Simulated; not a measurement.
# Geometry relaxation, with input and output: InSe (part 2 of 2)

InSe (4 atoms in the cell); DFT r2SCAN, scalar-relativistic, plane waves, PAW, no spin polarisation; cutoff 500 eV, 9×9×9 k-mesh, Gaussian smearing of 0.02 eV. The structure derives from an entry of the Crystallography Open Database.

Geometry of the input (Å; fractional positions):
```
2.0000  1.1547  8.4400
-2.0000  1.1547  8.4400
0.0000  -2.3094  8.4400
In 0.0000  0.0000  0.0000
In 0.1114  0.1114  0.1114
Se 0.6165  0.6165  0.6165
Se 0.8281  0.8281  0.8281
```

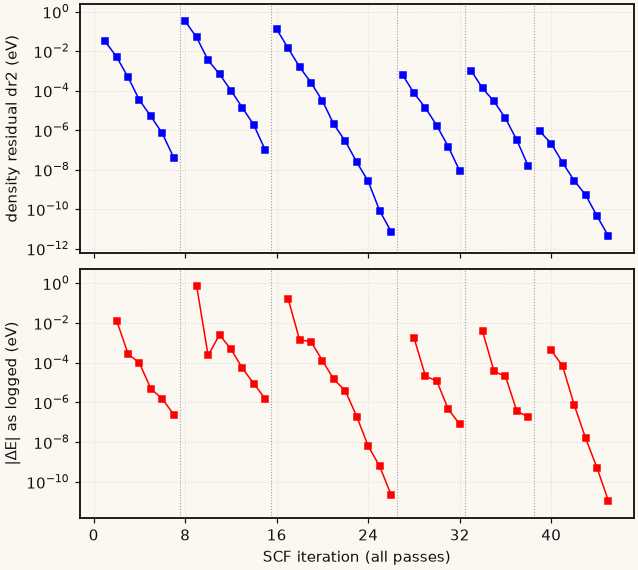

Fig. 1: Convergence of the self-consistent field: density residual dr2 and size of the energy change against the SCF iteration. The dotted lines part the SCF passes of the relaxation: geometry steps, rejected trials and re-solves on a re-selected basis. The 6 passes take 6 to 11 iterations each, 45 in all.

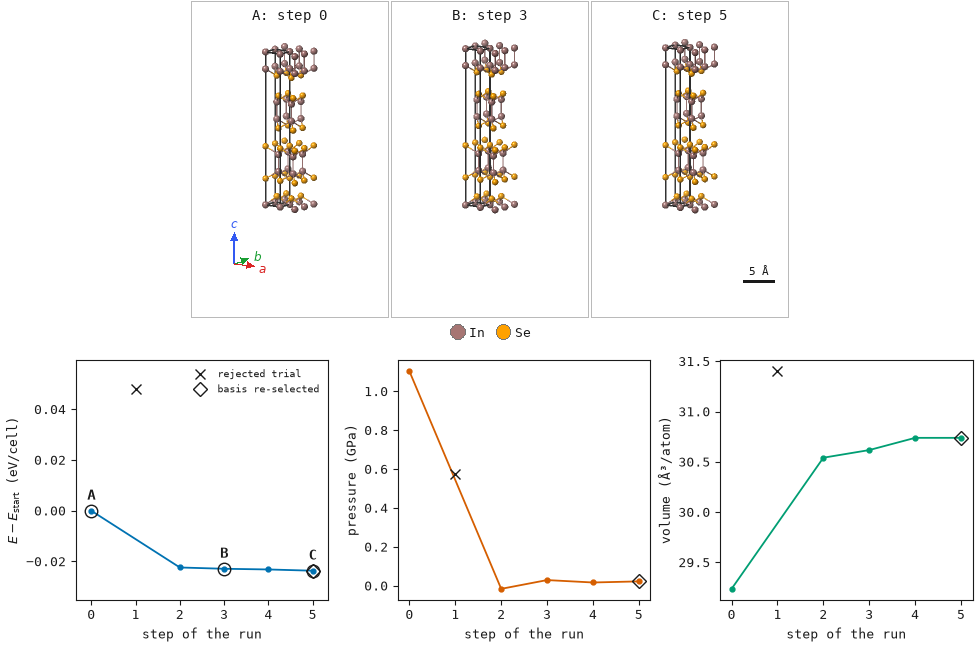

Fig. 2: Frames of the relaxation (ball-and-stick view of the cell 3 times as large as that of the calculation, set on its symmetry axes, repeated 2 × 2 × 1, seen slightly off an axis) above the curves, on which the letters mark them (the first geometry is step 0 here and step 1 in the log).

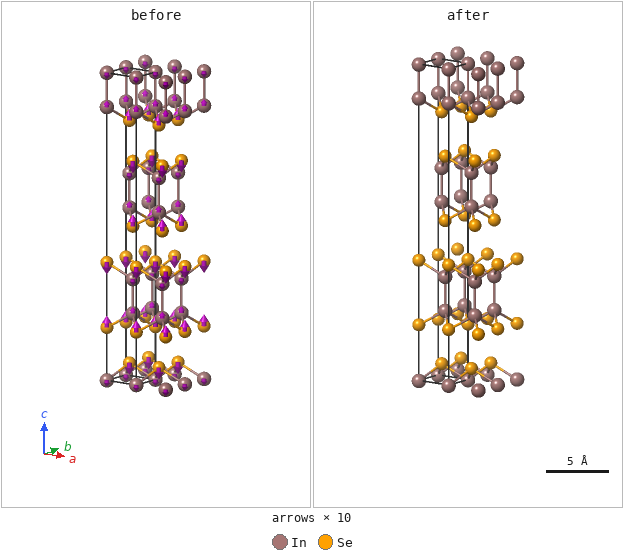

Fig. 3: Before (left) and after (right) the relaxation, at one scale (ball-and-stick view of the cell 3 times as large as that of the calculation, set on its symmetry axes, repeated 2 × 2 × 1, seen slightly off an axis). The pink arrows give the displacements (without the part carried along by the change of the cell), magnified 10 times. The energy falls by 23.2 meV per cell of the calculation in 4 geometry steps. The largest force component goes from 0.24 to 0.0049 eV/Å. Pressure: 1.10 GPa at the start and 0.02 GPa at the end. The line search rejected the trial step at point 1 (counted from 0) and went back. Se3 moves most relative to the cell: 0.100 Å. Largest moves by element: Se 0.100 Å, In 0.053 Å. The volume changes by +5.1 %, with a = b 4.000 → 4.044 Å (+1.1 %), c 25.320 → 26.046 Å (+2.9 %). Distances before and after: In1–In2 2.821 → 2.798 Å, In2–Se4 2.634 → 2.652 Å, In1–Se3 2.636 → 2.652 Å. The space group stays R3m (No. 160). A last SCF at the same geometry on a re-selected plane-wave basis shifts the energy by −0.5 meV per cell of the calculation. (Atoms are counted from 1 in the order of the input.)

```
basis re-selected at this cell: Δ(F+E_penalty+E_count) = -4.912e-4 eV, ΔP = +0.006 GPa vs the last step (what re-selecting the basis moved, of the pressure what is left beyond the Pulay correction that the steps carried, after the strain that the cell walked since its last selection, with what the two solves' SCF thresholds leave and, on support functions, any second-order correction that the steps lacked; it is no measure of the basis error at this ecutwfc). The dense FFT grid was sized anew with the basis: this SCF ran on 30×72×30 points, the steps before it on 30×64×30, so part of this shift can come from that change (see relax.cell in the input reference). This SCF's stress stands 3.20e-2 GPa from its target on what of the cell is left free (relax.cell.stress_tol is 5.00e-2 GPa) and its largest allowed force component is 4.94e-3 eV/Å (relax.f_tol is 5.00e-3 eV/Å): within both
SCF converged after 7 iterations
Free energy (F): -22182.616412 eV
Harris-Foulkes:  -22182.616412 eV  (|F-HF|=3.64e-12)
Internal energy: -22182.616412 eV  (E = F + TS)
E sigma→0 (E₀):  -22182.616412 eV
Fermi energy:    6.780695 eV
--- Per-component energies (eV) ---
  E_band       = -989.338636
  E_kinetic    = 722.168033
  E_local      = -8167.951877  (includes V_loc(G=0)·N_el)
  E_nonlocal   = -454.813347
  E_hartree    = 3761.374124
  E_xc         = -597.486526
  E_vxc        = -423.561705  (∫ρ·V_xc dr)
  E_paw        = -12219.767730  (= ΣΔE_a)
  E_vpaw       = -213.161662  (= ΣTr[D̂ρ^β])
  E_aug_tail   = -0.000400  (compensation charges beyond the density's cutoff)
  E_vtau       = 25.234031  (kinetic-family band-sum trace: ∫τ·v_τ [+ j·A + Jᵃ·Aᵃ] dr)
  E_ewald      = -5224.540239
  E_core_change = -1.598449  (= ΣΔE_core)
  E_smearing   = -0.000000  (= −TS)
  E_closure    = -0.000000  (closes the sum)
  Σ components = -22182.616412   (vs F -22182.616412, Δ=0.00e0)
--- Forces (eV/Å), atoms counted from 1 ---
  atom   1  In     0.00000000     0.00000000     0.00494015
  atom   2  In     0.00000000     0.00000000    -0.00380704
  atom   3  Se    -0.00000000    -0.00000000    -0.00423082
  atom   4  Se    -0.00000000    -0.00000000     0.00309910
  max |Σ_I F_I| component: 1.38e-6 eV/Å
--- Stress (GPa, compression-positive) ---
        0.017696       0.000000       0.000000
        0.000000       0.017696       0.000000
        0.000000       0.000000       0.031992
  P = ⅓ Tr σ = 0.0225 GPa (0.225 kbar)
--- Band table (eV; the first three rows and the last of 85) ---
  k-point 0: bands = ["-41.7852", "-41.7852", "-41.7842", "-41.7842", "-41.7526", "-41.7526", "-41.7521", "-41.7521", "-41.7397", "-41.7394", "-8.9019", "-8.7103", "-8.7103", "-8.6249", "-8.6249", "-8.6095", "-8.6095", "-8.4223", "-8.4223", "-8.4097", "-7.4460", "-7.1360", "0.1127", "3.0228", "5.0767", "5.0767", "5.0938", "5.0938", "5.0951", "8.2040", "8.8985", "11.0327", "11.0327", "12.3387", "12.3387"]
  k-point 1: bands = ["-41.7852", "-41.7851", "-41.7842", "-41.7841", "-41.7526", "-41.7526", "-41.7521", "-41.7521", "-41.7397", "-41.7394", "-8.9033", "-8.7530", "-8.7080", "-8.6765", "-8.6162", "-8.6127", "-8.6038", "-8.4528", "-8.4234", "-8.3608", "-7.3124", "-7.0207", "0.1939", "2.8424", "4.2823", "4.7033", "4.9197", "4.9654", "5.3643", "8.5696", "9.4644", "10.4254", "11.1586", "11.8439", "12.5323"]
  k-point 2: bands = ["-41.7852", "-41.7850", "-41.7842", "-41.7841", "-41.7526", "-41.7526", "-41.7521", "-41.7521", "-41.7396", "-41.7393", "-8.9254", "-8.8192", "-8.7786", "-8.7046", "-8.6207", "-8.5942", "-8.5866", "-8.4702", "-8.4261", "-8.3125", "-6.9771", "-6.7264", "0.3520", "2.2179", "3.2185", "4.3095", "4.5869", "4.6447", "5.4643", "8.8441", "9.0347", "10.8292", "11.1355", "11.3617", "13.1554"]
  k-point 84: bands = ["-41.7852", "-41.7851", "-41.7842", "-41.7841", "-41.7526", "-41.7526", "-41.7521", "-41.7521", "-41.7397", "-41.7394", "-8.9028", "-8.7501", "-8.7081", "-8.6804", "-8.6162", "-8.6127", "-8.6038", "-8.4551", "-8.4234", "-8.3613", "-7.1784", "-7.1610", "0.4053", "2.3376", "4.3864", "4.4598", "4.8454", "5.0447", "6.2376", "7.9448", "9.4788", "10.4970", "11.1028", "11.8636", "12.7066"]
--- Relaxed structure (5 steps of the walk, 4 accepted, 1 SCFs on fresh bases) ---
  F+E_penalty+E_count = -22182.61641160 eV   max|allowed force component| = 4.940e-3 eV/Å   (the final SCF, on the basis selected at the relaxed cell)
  cell:  # Å, volume = 122.9542 Å³
    - [2.021938536562674, 1.1673667583693386, 8.681944358229398]
    - [-2.021938536562674, 1.1673667583693386, 8.681944358229398]
    - [1.0776596813265054e-33, -2.3347335167386754, 8.681944358229398]
  atoms:
    - { symbol: In, position: [0.0019511870602467495, 0.0019511870602467495, 0.001951187060246752] }
    - { symbol: In, position: [0.10937624178836788, 0.10937624178836788, 0.10937624178836788] }
    - { symbol: Se, position: [0.6203301760736222, 0.6203301760736222, 0.6203301760736223] }
    - { symbol: Se, position: [0.8243423950777631, 0.8243423950777631, 0.8243423950777633] }
```

## Trajectory as extended XYZ (Å, eV, eV/Å), 6 frames, from step=1 to step=6
```
4
Lattice="2.0000 1.1547 8.4400 -2.0000 1.1547 8.4400 0.0000 -2.3094 8.4400" Properties=species:S:1:pos:R:3:forces:R:3 step=1 energy=-22182.59276 pressure_GPa=1.10
In    0.0000    0.0000    0.0000    0.0000   0.0000   0.2225
In    0.0000    0.0000    2.8206    0.0000   0.0000  -0.2391
Se    0.0000    0.0000   15.6098    0.0000   0.0000  -0.0133
Se    0.0000    0.0000   20.9675    0.0000   0.0000   0.0298
4
Lattice="2.0470 1.1818 8.6532 -2.0470 1.1818 8.6532 0.0000 -2.3637 8.6532" Properties=species:S:1:pos:R:3:forces:R:3 step=2 energy=-22182.54492 pressure_GPa=0.58 accepted=F
In    0.0000    0.0000    0.1124    0.0000   0.0000  -0.7635
In    0.0000    0.0000    2.7767    0.0000   0.0000   0.7739
Se    0.0000    0.0000   16.2043    0.0000   0.0000  -0.1543
Se    0.0000    0.0000   21.2997    0.0000   0.0000   0.1440
4
Lattice="2.0255 1.1694 8.5961 -2.0255 1.1694 8.5961 0.0000 -2.3388 8.5961" Properties=species:S:1:pos:R:3:forces:R:3 step=3 energy=-22182.61514 pressure_GPa=-0.02
In    0.0000    0.0000    0.0388    0.0000   0.0000  -0.0232
In    0.0000    0.0000    2.8325    0.0000   0.0000   0.0203
Se    0.0000    0.0000   15.9763    0.0000   0.0000   0.0130
Se    0.0000    0.0000   21.2790    0.0000   0.0000  -0.0101
4
Lattice="2.0239 1.1685 8.6313 -2.0239 1.1685 8.6313 0.0000 -2.3369 8.6313" Properties=species:S:1:pos:R:3:forces:R:3 step=4 energy=-22182.61565 pressure_GPa=0.03
In    0.0000    0.0000    0.0436    0.0000   0.0000  -0.0006
In    0.0000    0.0000    2.8393    0.0000   0.0000   0.0002
Se    0.0000    0.0000   16.0516    0.0000   0.0000  -0.0049
Se    0.0000    0.0000   21.3565    0.0000   0.0000   0.0053
4
Lattice="2.0219 1.1674 8.6819 -2.0219 1.1674 8.6819 0.0000 -2.3347 8.6819" Properties=species:S:1:pos:R:3:forces:R:3 step=5 energy=-22182.61592 pressure_GPa=0.02
In    0.0000    0.0000    0.0508    0.0000   0.0000   0.0049
In    0.0000    0.0000    2.8488    0.0000   0.0000  -0.0038
Se    0.0000    0.0000   16.1570    0.0000   0.0000  -0.0043
Se    0.0000    0.0000   21.4707    0.0000   0.0000   0.0032
4
Lattice="2.0219 1.1674 8.6819 -2.0219 1.1674 8.6819 0.0000 -2.3347 8.6819" Properties=species:S:1:pos:R:3:forces:R:3 step=6 energy=-22182.61641 pressure_GPa=0.02
In    0.0000    0.0000    0.0508    0.0000   0.0000   0.0049
In    0.0000    0.0000    2.8488    0.0000   0.0000  -0.0038
Se    0.0000    0.0000   16.1570    0.0000   0.0000  -0.0042
Se    0.0000    0.0000   21.4707    0.0000   0.0000   0.0031
```

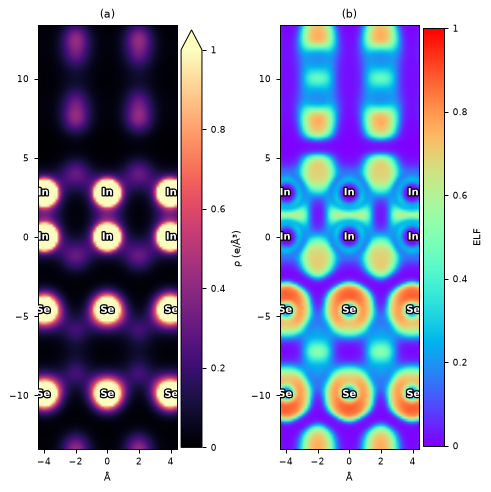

Fig. 4: (a) valence charge density (pseudo); (b) ELF on the (100) plane of the conventional cell. The section cuts through In and Se sites. In–In (2.80 Å): ρ at the midpoint is about 0.34 e/Å³; the ELF is about 0.60 at the midpoint. Away from the nuclei the density in this plane falls to 0.005 e/Å³ at its lowest. In a PAW calculation such maps are meaningful between the atoms, not at the nuclei.

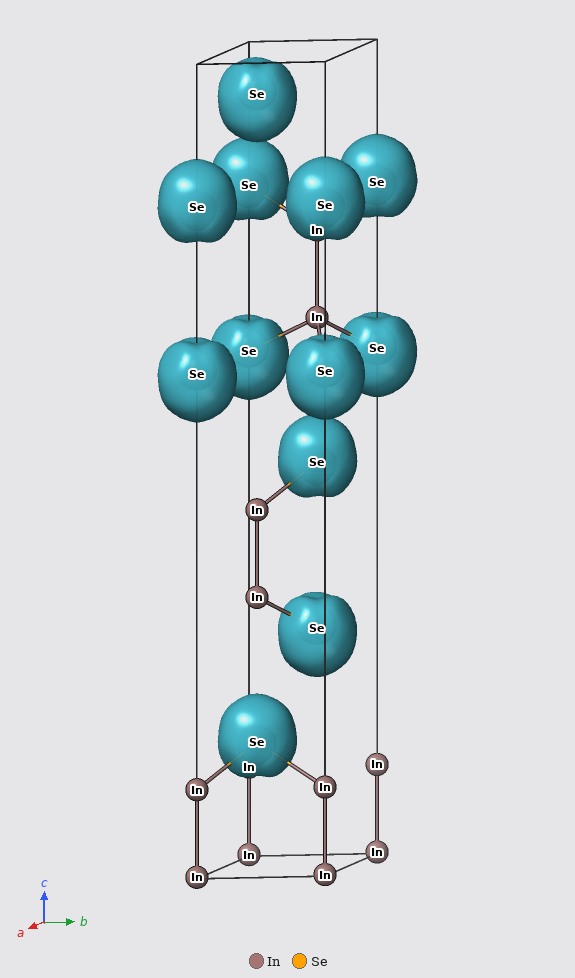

Fig. 5: Isosurface of the electron localisation function at 0.7 (cyan), seen slightly off an axis. Only the valence region is drawn (cores and ρ < 0.01 e/Å³ removed). Sticks mark near contacts. The outline is the cell set on symmetry axes. Along the contacts the grid gives the following. In–Se (2.65 Å): the ELF is about 0.55 at the midpoint. In–In (2.80 Å): the ELF is about 0.60 at the midpoint.

## Key numbers

```csv
quantity,value
outcome,converged
space group (tolerance 0.01 Å),R3m (160)
electrons treated,58
free energy,−22182.6164 eV
Fermi energy,6.781 eV
gap on the k-point mesh,1.03 eV
pressure,0.02 GPa
final volume,122.95 Å³
largest force (length of the vector) at the end,0.005 eV/Å
final cell,"a = 8.990 Å, b = 8.990 Å, c = 8.990 Å, α = 25.99°, β = 25.99°, γ = 25.99°"
wall time,4.8 min (CPU time 19 min)
peak memory,0.92 GiB
```

Hardware used: 4 threads of Arm Neoverse N1. The host was shared with other jobs. The program was a development build.
